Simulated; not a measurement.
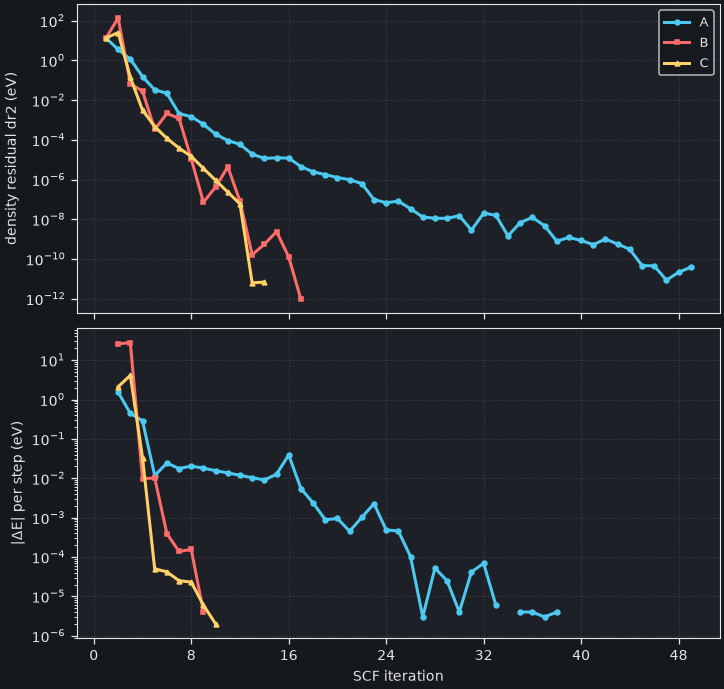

Several SCF runs on one cell, each with SCF settings of its own.
System: RhS2 (Pa-3, 12 atoms in the cell).
Method: DFT, LDA, PAW, plane waves, scalar-relativistic; cutoff 420 eV, 4×4×4 k-mesh, Fermi–Dirac smearing of 0.1 eV, collinear spins.
Iteration limit: 80.

A: Broyden, beta 0.1, history 2, no preconditioner
B: Broyden, beta 0.9, history 2, no preconditioner
C: Anderson, beta 1.0, backtracking line search

**How did each run end?**

Run C converged in 14 iterations. Run B converged in 17 iterations. Run A converged in 49 iterations.

**Which is quickest by iteration count?**

Run C (Anderson, beta 1.0, backtracking line search), with 14 against 17 for the next.

The converged runs agree in energy within 1 meV per atom.

Timing: 3 timed runs behind this (inputs of 12 atoms) took 15 to 49 s of wall time each, on 2 threads of Intel Xeon Platinum 8488C (Sapphire Rapids). The hosts were shared, and the program was a development build.
